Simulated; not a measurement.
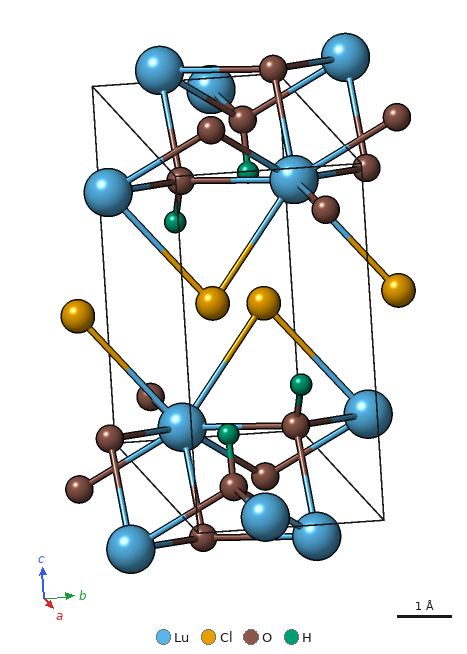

The image is a ball-and-stick drawing of a crystal, viewed slightly off an axis. The conventional unit cell is drawn as a box. Atoms of adjacent cells appear where they bond to atoms in the box. Cell: a = 6.27 Å, b = 3.56 Å, c = 6.65 Å, α = 90.00°, β = 104.92°, γ = 90.00°.

Provenance: a measured structure from the Crystallography Open Database, scaled to 104.4 % of the listed volume; not relaxed. It went into a calculation with the program.

**Describe the arrangement of the atoms.**

The material is LuH₂ClO₂. Its lattice is primitive monoclinic, its space group P2_1/m (No. 11). One cell contains 2 Lu, 4 H, 2 Cl, 4 O, 12 atoms in all. Each Lu atom is coordinated by six O and two Cl (about 2.3 to 2.4 Å to O, 2.8 Å to Cl). About every Cl there are two Lu in a bent arrangement at about 2.8 Å. The O atoms are each bonded to three Lu and one H in a distorted tetrahedral arrangement (about 2.3 to 2.4 Å to Lu, 1.0 Å to H). Around each H lies one O at about 1.0 Å. The contacts within bonding distance build LuH2ClO2 layers parallel to (001).

Level of theory and settings: unnamed code, DFT, PAW plane waves, PBE, plane waves up to 420 eV, k-points on a 4×7×4 grid, Methfessel-Paxton smearing of 0.018 eV, no spin polarisation.

**What is the electronic character?**

An insulator at this level, with a gap of 4.77 eV on the k-mesh.

**How charged are the atoms, by the Bader scheme?**

Lu +2.21 e; H +0.57 e; Cl -0.75 e; O -1.29 e.

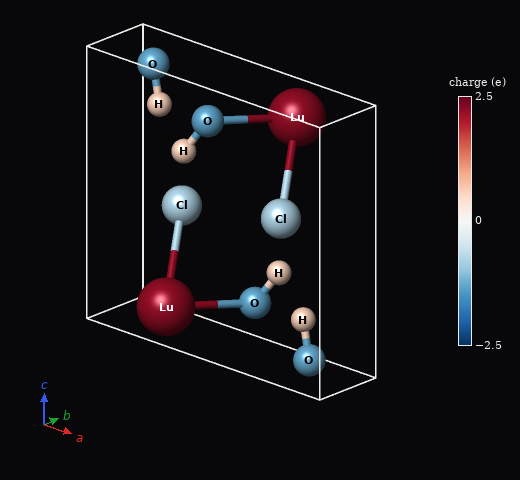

The atoms coloured by those charges. The run's cell of 12 atoms is drawn.

**Is the structure in equilibrium?**

No. The largest force is 0.76 eV/Å, on H. The pressure is -2.4 GPa, so the cell would contract. The stress isn't hydrostatic: its largest component is 3.4 GPa in size.

Cost: the run behind this (12 atoms in its input) took 1.8 min on one thread (processor not recorded). The program was a development build.
